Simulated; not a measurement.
## Single-point calculation of WN2

System: WN2 (6 atoms in the cell).
Method: DFT, PBE, plane waves, PAW.

The structure derives from a Materials Project entry.

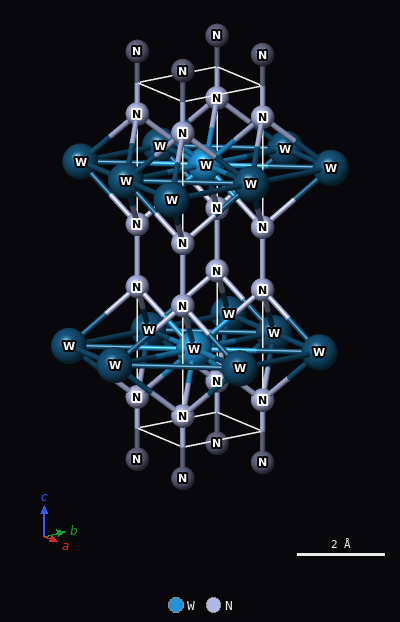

Fig. 1: The structure as given in the input (ball-and-stick view of the cell of the calculation, seen slightly off an axis; neighbours outside the cell are drawn fainter). Near neighbours in the crystal (not all of them lie inside the picture): W has 6 N at 2.13 Å and 6 W at 2.93 Å; N has 1 N at 1.46 Å and 3 W at 2.13 Å.

### Input file
```yaml
crystal:
  lattice:
    - [2.9310023785, 0.0, 0.0]
    - [-1.4655011893, 2.5383225183, 0.0]
    - [0.0, 0.0, 8.0975216708]
  atoms:
    - { symbol: W, position: [0.3333333333, 0.6666666667, 0.75], spin: 2.0 }
    - { symbol: W, position: [0.6666666667, 0.3333333333, 0.25] }
    - { symbol: "N", position: [0.0, 0.0, 0.9096526723] }
    - { symbol: "N", position: [0.0, 0.0, 0.0903473277] }
    - { symbol: "N", position: [0.0, 0.0, 0.4096526723] }
    - { symbol: "N", position: [0.0, 0.0, 0.5903473277] }
basis:
  ecutwfc: 420
kpoints:
  mp_grid: { grid: [12, 12, 4] }
hamiltonian:
  xc: pbe
scf:
  occupations: { method: gaussian, width: 0.05 }
  max_iter: 75
output:
  forces: true
  eigenvalues: true
  stress: true
```

Command:
```bash
dft run input.yaml --threads 2 --pin off --max-ram 5120MiB --backend cpu --events-out ev --progress --plain --runs-dir out
```

### Output
```
Error: inconsistent input (magnetization.spin_polarized): false but per-atom `spin:`, `per_species`, `initial_magnetization`, `magnetic_field`, or `spin_locking` is set
```

### What the run reported

```tsv
quantity	value
outcome	refused by the program
space group (tolerance 0.01 Å)	P6₃/mmc (194)
hardware	2 threads of Intel Xeon @ 2.50GHz (Skylake/Cascade Lake), 64 GiB of memory available, shared host
```

### What went wrong

A setting was made wrong on purpose: a moment without spin polarisation (`magnetization` and `crystal.atoms[0].spin`). The program refused the input: “inconsistent input (magnetization.spin_polarized): false but per-atom `spin:`, `per_species`, `initial_magnetization`, `magnetic_field`, or `spin_locking` is set”

The run behind this (6 atoms in its input) lasted 0.04 s of wall time on 2 threads of Intel Xeon Platinum 8259CL (Skylake/Cascade Lake). The machine was shared, so the time is rough. The program was a development build.
